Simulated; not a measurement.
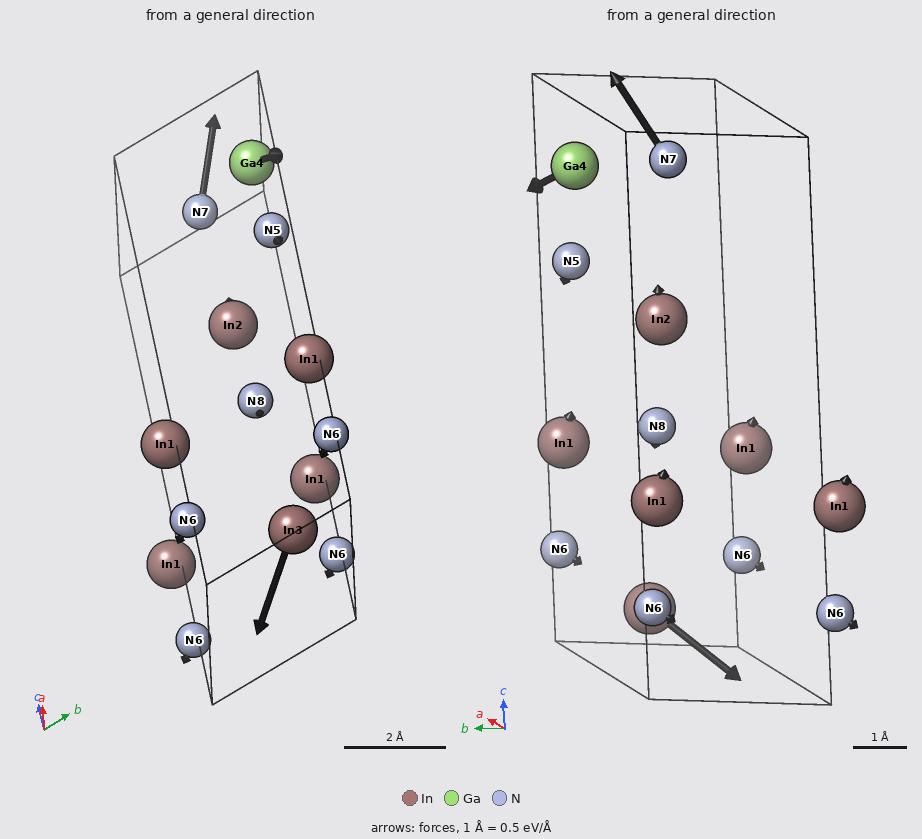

We look at a spheres-only model of the crystal from two general directions. Thin lines show the cell (the run's own, in a reduced setting), with boundary atoms drawn in all their periodic places. The arrows are the computed forces on the atoms.

System: In$_{3}$GaN$_{4}$. The calculation used DFT r2SCAN, scalar-relativistic, plane waves, PAW, with plane waves to 500 eV, k-points about 0.20 Å⁻¹ apart, Gaussian smearing of 0.03 eV, no spin polarisation.

Question: Has this structure been optimised to equilibrium?

Answer: No. The atoms still feel forces of up to about 0.91 eV/Å, far above a usual threshold of 0.01 to 0.03 eV/Å.

Its origin is a structure listed in the Materials Project. The cell was then strained or its atoms displaced on purpose. The program was used for an electronic-structure calculation on it.

Time and hardware: the r2SCAN single point behind this (8 atoms in its input) took 27 s on 2 threads of Intel Xeon 6975P-C (Granite Rapids), with a peak memory of 0.94 GiB. The host was shared, so the time is rough. The program was a development build.
